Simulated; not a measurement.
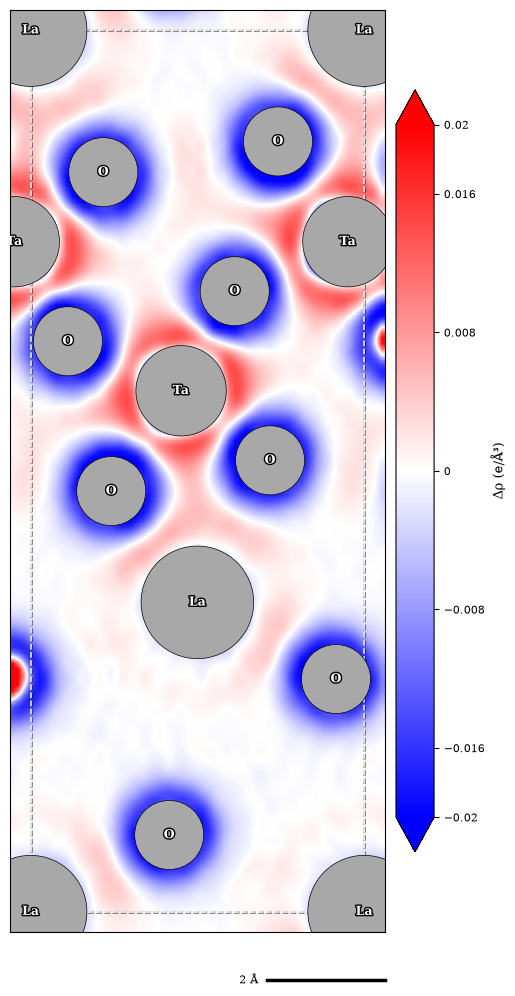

LaTaO4. Difference of the valence pseudo-densities of two functionals at the same geometry, on the (110) plane of the calculation cell: PBE less r2SCAN.

Space group Cmc2₁; a structure taken from a database or generated by program, which may or may not match a known phase.

Both computed with an electronic-structure code (plane waves, PAW), on the same k-point mesh. Grey discs cover the atomic cores.

```yaml
crystal:
  lattice:
    - [1.98464, -7.49098, 0.00000]
    - [1.98464, 7.49098, 0.00000]
    - [0.00000, 0.00000, 5.66897]
  atoms:
    - { symbol: La, position: [0.82456, 0.17544, 0.82991] }
    - { symbol: La, position: [0.17544, 0.82456, 0.32991] }
    - { symbol: Ta, position: [0.58455, 0.41545, 0.78113] }
    - { symbol: Ta, position: [0.41545, 0.58455, 0.28113] }
    - { symbol: O, position: [0.69833, 0.30167, 0.57169] }
    - { symbol: O, position: [0.30167, 0.69833, 0.07169] }
    - { symbol: O, position: [0.66344, 0.33656, 0.04790] }
    - { symbol: O, position: [0.33656, 0.66344, 0.54790] }
    - { symbol: O, position: [0.08845, 0.91155, 0.74552] }
    - { symbol: O, position: [0.91155, 0.08845, 0.24552] }
    - { symbol: O, position: [0.52839, 0.47161, 0.44184] }
    - { symbol: O, position: [0.47161, 0.52839, 0.94184] }
```

**What does the difference map show?**

Against r2SCAN, PBE gives more density around Ta (+0.007 e/Å³ on average at 1.2 Å from the nucleus), less density around O (−0.015 e/Å³ on average at 0.7 Å from the nucleus) and a change of +0.005 e/Å³ at the midpoint of La–O.

Wall time of the runs with 12 atoms in the input: PBE cell relaxation, 6.1 min; r2SCAN single point, 11 min. They ran on one thread of Arm Neoverse V1. Launch command: `dft run input.yaml --threads 1 --pin off --max-ram 2560MiB --backend cpu --events-out ev --progress --plain --runs-dir out`. The times give a sense of scale, and aren't a controlled comparison. The hosts were shared, so the times are rough. The program was a development build.
